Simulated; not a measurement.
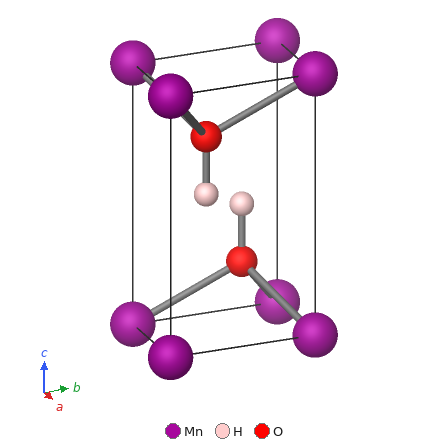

System: MnH₂O₂, space group P-3m1 (No. 164). The picture shows the cell.

The given structure:
```
CELL_PARAMETERS angstrom
3.25000 0.00000 0.00000
-1.62500 2.81458 0.00000
0.00000 0.00000 4.48000
ATOMIC_POSITIONS crystal
Mn 0.00000 0.00000 0.00000
H 0.33333 0.66667 0.44600
H 0.66667 0.33333 0.55400
O 0.33333 0.66667 0.22600
O 0.66667 0.33333 0.77400
```

Input of one of the runs behind the figure:
```
crystal:
  lattice:
    - [3.2499988905, 0.0, 0.0]
    - [-1.6249994452, 2.8145816014, 0.0]
    - [0.0, 0.0, 4.48]
  atoms:
    - { symbol: Mn, position: [0.0, 0.0, 0.0], spin: 4.0 }
    - { symbol: H, position: [0.3333333333, 0.6666666667, 0.446] }
    - { symbol: H, position: [0.6666666667, 0.3333333333, 0.554] }
    - { symbol: O, position: [0.3333333333, 0.6666666667, 0.226] }
    - { symbol: O, position: [0.6666666667, 0.3333333333, 0.774] }
basis:
  ecutwfc: 420
kpoints:
  mp_grid: { grid: [12, 12, 8] }
hamiltonian:
  xc: pbe
scf:
  occupations: { method: gaussian, width: 0.01 }
  lower_state_search: "off"
output:
  forces: true
  stress: true
  eigenvalues: true
  populations: true
magnetization:
  spin_polarized: true
relax:
  adjacent_minimum: "off"
  f_tol: 0.01
  max_steps: 60
  cell: { stress_tol: 0.05 }
```

Launched with:
```bash
dft run input.yaml --threads 1 --pin off --max-ram 2560MiB --backend cpu --events-out ev --progress --plain --runs-dir out
```

Computed with an electronic-structure code: several magnetic starts of one crystal ranked with cell and atoms relaxed in each order, signs over the magnetic atoms (u up, d down); plane-wave DFT of a periodic cell. Level: PBE.

cell charge 0 e; exact exchange fraction 0; potentials PAW default; wave cutoff 420 eV; k mesh 12x12x8; k shift none; occupation rule Gaussian; occupation width 0.01 eV.

Predict the energy above the lowest of each magnetic start. The cases: non-magnetic; ferromagnetic.

Among these starts the lowest is ferromagnetic; non-magnetic is 323 meV/atom higher. The largest site moment, in μB, is 0.000 for non-magnetic and 4.218 for ferromagnetic. The final order is non-magnetic for non-magnetic and ferromagnetic for ferromagnetic.

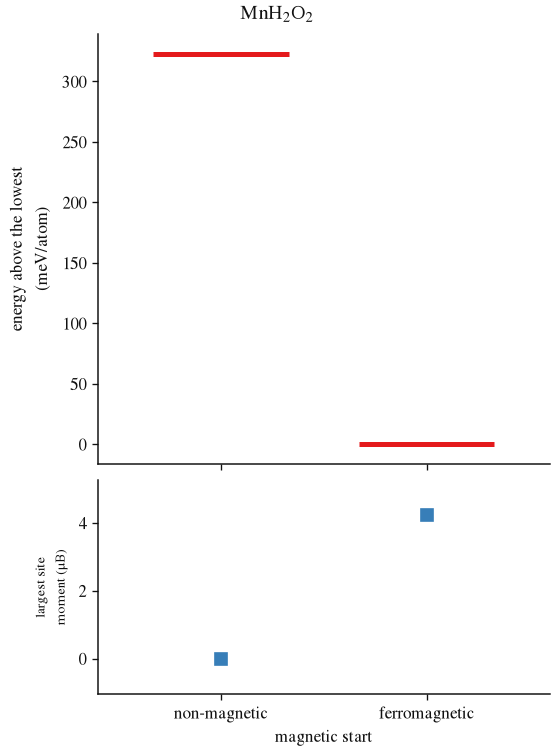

Run times: of two timed runs behind this (PBE cell relaxation; inputs of 5 atoms), the shorter took 2.1 min of wall time and the longer 3.5 min, on one thread of Intel Xeon at 2.6 GHz (Ice Lake). The hosts were shared with other jobs. The program was a development build.
